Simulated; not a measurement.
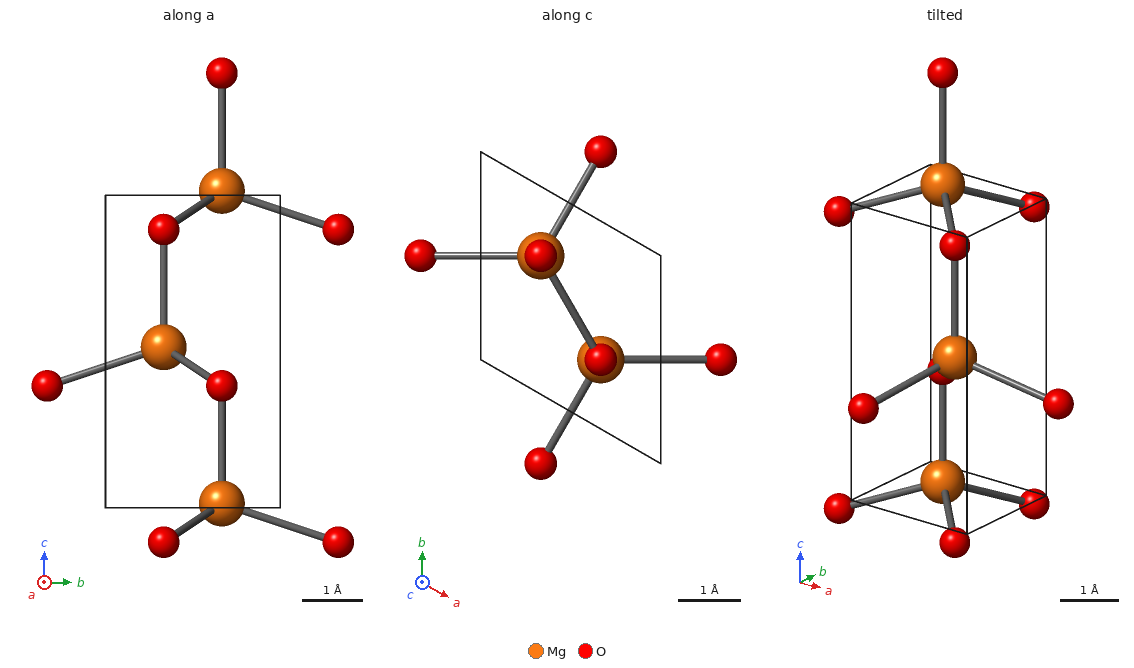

Drawn in the ball-and-stick manner and seen along the a axis, along the c axis and slightly off an axis. One conventional unit cell is framed, with atoms on its boundary repeated. Some neighbours outside the box are added.

Explain the picture.

The stoichiometry is MgO. It takes space group P6_3mc (No. 186) on a primitive hexagonal lattice. In terms of structure types, this is wurtzite. In the cell are 2 Mg, 2 O, which makes 2 formula units. About every Mg there are four O in a tetrahedral arrangement at about 2.0 to 2.1 Å. O is linked to four Mg in a tetrahedral arrangement at about 2.0 to 2.1 Å. The bonds build a three-dimensional framework.

The cell started as a structure listed in the Materials Project. The cell was then strained or its atoms displaced on purpose. An electronic-structure calculation with the program was run on it.

At this level of theory the cell isn't at rest (stretched, at -9 GPa), so its distances can differ from those at equilibrium, the more so the softer the solid.

The PBEsol single point behind this (4 atoms in its input) took 4.5 s on one thread (processor not recorded). The program was a development build.
